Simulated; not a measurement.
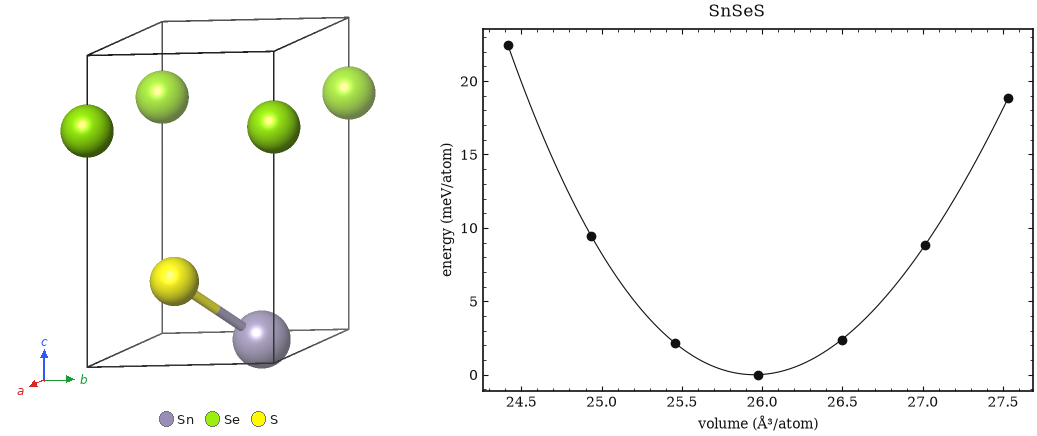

Plotted: energy against volume for SnSeS, space group P3m1 (No. 156). The conventional cell is drawn beside the plot.

Cell as given: a = 3.760 Å, b = 3.760 Å, c = 6.364 Å, α = 90.00°, β = 90.00°, γ = 120.00°; 3 atoms.

How it was computed, with an electronic-structure code: plane-wave DFT, no spin polarisation; energies at scaled volumes of the given cell, shape and fractions fixed, counted from the fit's minimum, third-order Birch-Murnaghan fit. Level: r2SCAN.

| setting | value |
| --- | --- |
| k mesh | 8×8×4 |
| occupations | Fermi–Dirac |
| smearing width | 0.05 eV |
| potentials | built-in PAW |
| wave cutoff | 500 eV |
| density cutoff | 2000 eV |

This calculation gives: equilibrium volume 25.95 Å³/atom and bulk modulus 70.4 GPa.

Now the level changes from r2SCAN to LDA. The second calculation uses wave cutoff 420.0 eV. How do these quantities change?

The equilibrium volume falls from 25.95 to 25.10 Å³/atom (−3.3 %) and the bulk modulus rises from 70.4 to 72.9 GPa (+3.6 %).

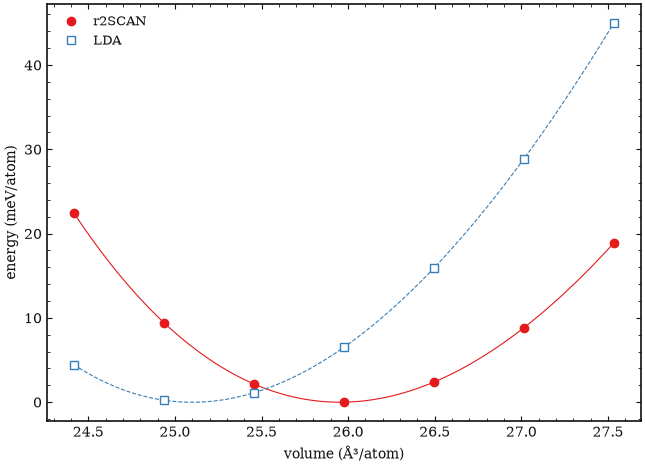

The two results together.

For both, limits of the calculation: shape and atomic fractions are frozen while scaling, which makes layered, chain and framework solids too stiff.

V0 and the bulk modulus come from third-order Birch–Murnaghan fits.

Wall-clock times with 3 atoms in the input: LDA single point (7 runs), 2.8 to 3.8 s each; r2SCAN single point (7 runs), 7.6 to 13 s each; LDA equation of state, 22 s; r2SCAN equation of state, 68 s. They ran on 2 threads of AMD EPYC 7R43 (Zen 3) or Intel Xeon Platinum 8259CL (Skylake/Cascade Lake). The times give a sense of scale, and aren't a controlled comparison. The hosts were shared, and the program was a development build.
